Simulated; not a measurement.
## Single-point calculation, with input and output: BaTiO3 (part 1 of 2)

- system: BaTiO3 (slab, 15 atoms in the cell)
- method: DFT r2SCAN, scalar-relativistic, plane waves, PAW, no spin polarisation

The structure derives from an entry of the Crystallography Open Database. It belongs to a series of runs on one base structure; here: functional: r2scan. Figures and captions count atoms from 1; the log counts them from 0 in places.

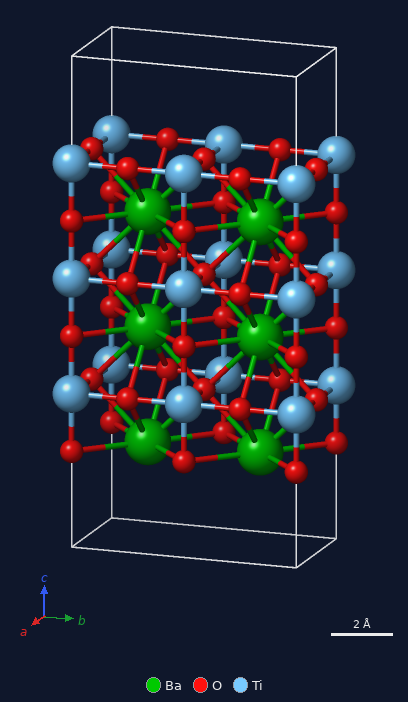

*The structure as given in the input (ball-and-stick view of the 1 × 2 repeat of the cell, with the vacuum cut short, seen slightly off an axis). An atom can appear more than once, as a periodic image.*

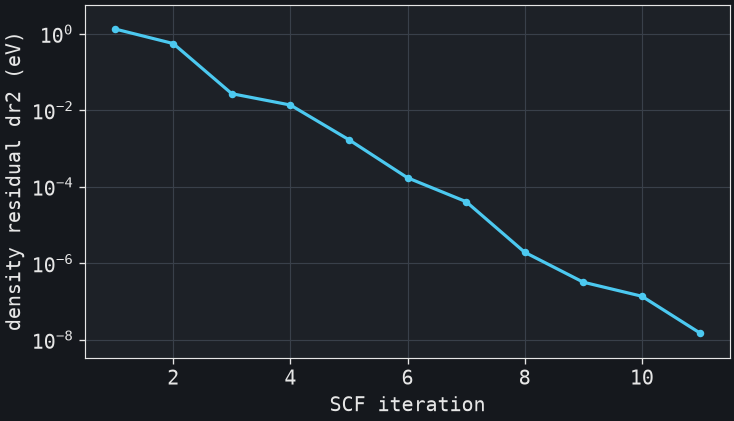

*Convergence of the self-consistent field: density residual dr2 against the SCF iteration.*

The residual falls at every step.

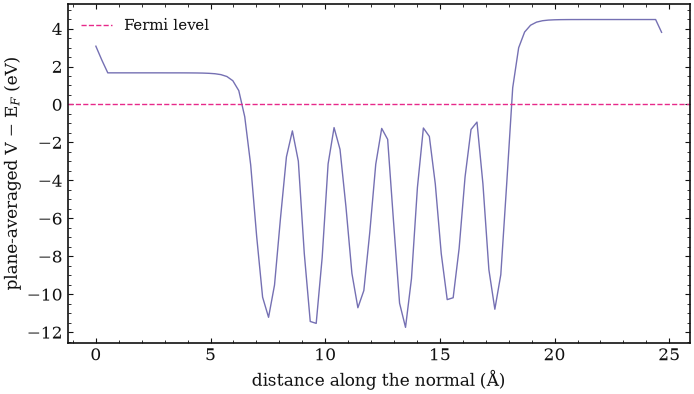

*Plane average of the electrostatic potential energy of an electron across the cell, from the Fermi level.*

The vacuum level lies 4.47 eV above the Fermi level on the upper side and 1.67 eV on the lower.

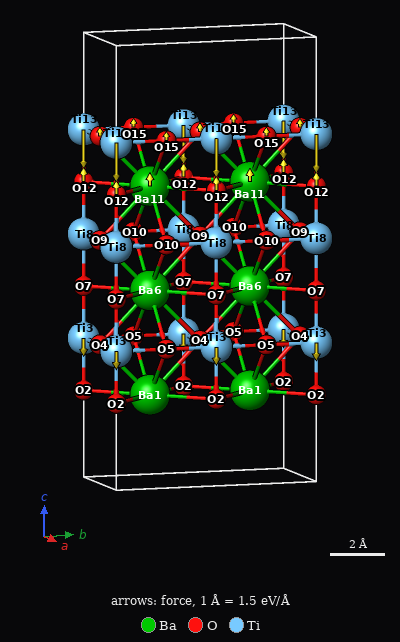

*Forces on the atoms as yellow arrows (ball-and-stick view of the 1 × 2 repeat of the cell, with the vacuum cut short, seen slightly off an axis; atoms are numbered from 1 in the order of the input); the smallest are left out.*

The largest act on Ti13 (2.29 eV/Å); Ti3 (1.09 eV/Å); O12 (0.88 eV/Å); Ba11 (0.82 eV/Å). The geometry is not a stationary point of this energy.

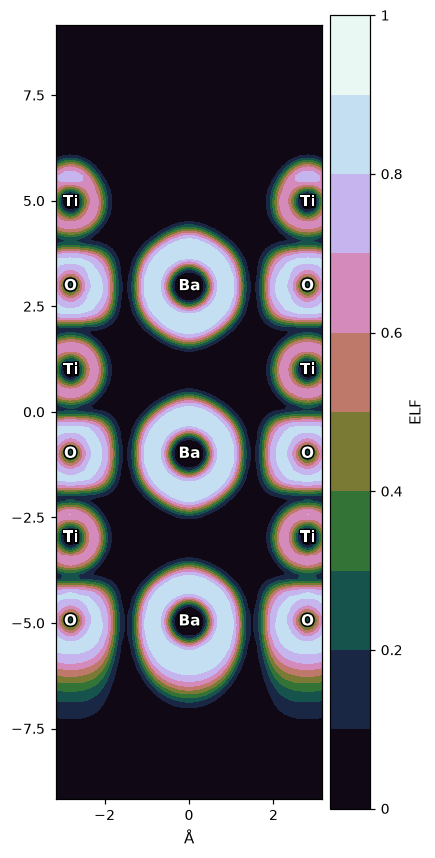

*ELF on the (110) plane of the calculation cell, a cut from vacuum to vacuum.*

Ti–O (1.98 Å): the ELF is about 0.25 at the midpoint. The strong features right at Ba and Ti lie inside the PAW spheres (semicore, d or f shells) and say nothing about bonding. The plotted fields are those of the smooth pseudo-waves, so they aren't physical inside the PAW spheres.

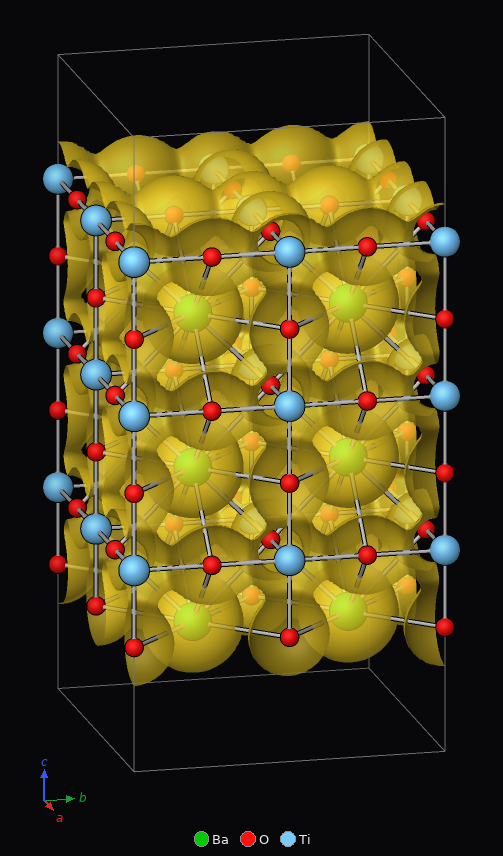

*Isosurface of the valence electron density at 0.3 e/Å³ (yellow), seen slightly off an axis. Sticks mark near contacts.*

At this value the density is joined into sheets; it holds about 85 % of the electrons treated as valence (semicore included). It is pinched off along the Ba–O (2.81 Å) contacts. On the grid the lowest density along these lines, outside the cores, is 0.68 e/Å³ (Ti–O, 1.98 Å) and 0.18 e/Å³ (Ba–O, 2.81 Å).

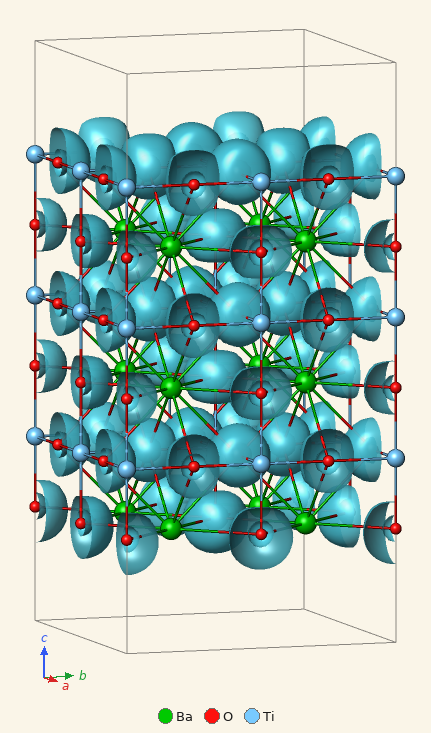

*Isosurface of the electron localisation function at 0.7 (cyan), seen slightly off an axis. Only the valence region is drawn (cores and ρ < 0.01 e/Å³ removed). Sticks mark near contacts.*

Profiles from the grid: Ti–O (1.98 Å): the ELF is about 0.25 at the midpoint. Ba–O (2.81 Å): the ELF is about 0.10 at the midpoint (a contact without a shared pair).

These pictures come from the run below.

Input file:
```yaml
crystal:
  lattice:
    - [3.9698693943, 0.0, 0.0]
    - [0.0, 3.9698693943, 0.0]
    - [0.0, 0.0, 24.9246734857]
  atoms:
    - { symbol: Ba, position: [0.5, 0.5, 0.30090665] }
    - { symbol: O, position: [0.0, 0.0, 0.30090665] }
    - { symbol: Ti, position: [0.0, 0.0, 0.38054399] }
    - { symbol: O, position: [0.5, 0.0, 0.38054399] }
    - { symbol: O, position: [0.0, 0.5, 0.38054399] }
    - { symbol: Ba, position: [0.5, 0.5, 0.46018133] }
    - { symbol: O, position: [0.0, 0.0, 0.46018133] }
    - { symbol: Ti, position: [0.0, 0.0, 0.53981867] }
    - { symbol: O, position: [0.5, 0.0, 0.53981867] }
    - { symbol: O, position: [0.0, 0.5, 0.53981867] }
    - { symbol: Ba, position: [0.5, 0.5, 0.61945601] }
    - { symbol: O, position: [0.0, 0.0, 0.61945601] }
    - { symbol: Ti, position: [0.0, 0.0, 0.69909335] }
    - { symbol: O, position: [0.5, 0.0, 0.69909335] }
    - { symbol: O, position: [0.0, 0.5, 0.69909335] }
basis:
  ecutwfc: 500
kpoints:
  mp_grid: { grid: [7, 7, 1] }
hamiltonian:
  xc: r2scan
scf:
  occupations: { method: gaussian, width: 0.05 }
output:
  forces: true
  stress: true
  eigenvalues: true
  write_density: true
  write_potential: true
  elf: true
  volumetric_format: npy
efield:
  axis: 3
  dipole_correction: true
  ramp_width: 0.04
```

Launch command:
```bash
dft run input.yaml --threads 2 --pin off --max-ram 5120MiB --backend cpu --events-out ev --progress --plain --runs-dir out
```

What the program printed:
```
Engine: dft, aarch64-unknown-linux-gnu
Pseudopotentials: kind: paw
Pseudopotential: Ba, paw, valence charge 10, recommended cutoff 500 eV (meta_gga), Ba.paw
Pseudopotential: O, paw, valence charge 6, recommended cutoff 500 eV (meta_gga), O.paw
Pseudopotential: Ti, paw, valence charge 12, recommended cutoff 500 eV (meta_gga), Ti.paw
Functional definition: r2SCAN
  parameter k0 = 0.174
  parameter k1 = 0.065
  parameter a1 = 4.9479
  exchange = r2scan_x(k0 = k0, k1 = k1, a1 = a1)
  correlation = r2scan_c
Crystal: 15 atoms, lattice volume = 392.809 Å³
Basis set: ecut = 500 eV, 9955 PW (Γ), exchange–correlation on 120×120×768 points (64 copies of the dense FFT grid, shifted against one another)
Bands: 75, of which v1, the nominal top of the filled ones, is band 60 counted from 1 (59 counted from 0)
Symmetry: 8 space group operations
Space group: P4mm (ITA 99), of the structure as read, at distance tolerance 7.3e-5 Å
k-points: 10 of 49
Non-local potential: Ba, projectors of the file, l = 0: 3, l = 1: 2, l = 2: 2, l = 3: 2
Non-local potential: O, projectors of the file, l = 0: 2, l = 1: 2, l = 2: 1
Non-local potential: Ti, projectors of the file, l = 0: 3, l = 1: 2, l = 2: 3, l = 3: 1
PAW form: soft (Blöchl's): semilocal exchange-correlation on the pseudo side does not see the compensation charge
PAW frozen core: Ba, regenerated for the run's functional (the file was generated under x = pbe(κ = 0.804, μ = 0.2195149727645171), c = pbe(β = 0.06672455060314922))
PAW frozen core: O, regenerated for the run's functional (the file was generated under x = pbe(κ = 0.804, μ = 0.2195149727645171), c = pbe(β = 0.06672455060314922))
PAW frozen core: Ti, regenerated for the run's functional (the file was generated under x = pbe(κ = 0.804, μ = 0.2195149727645171), c = pbe(β = 0.06672455060314922))
PAW one-centre angular grid: Ba, 302 points (default); XC on 160 Gauss nodes
PAW one-centre angular grid: O, 302 points (default); XC on 160 Gauss nodes
PAW one-centre angular grid: Ti, 590 points (default); XC on 160 Gauss nodes
Initial density: superposition of atomic densities (neutral atoms: chi_scale 0, normalization atom), corrected by the library's trained network
Initial wavefunctions: pseudopotential atomic-orbital guess
Functional: x = r2scan, c = r2scan; τ floored in thin density (d = 2e-4 eV/Å³)
```

Timing: the r2SCAN single point behind this (15 atoms in its input) needed 72 s of wall time on 2 threads of Arm Neoverse V1, with a peak memory of 1.4 GiB. The host was shared, so the time is rough. The program was a development build.
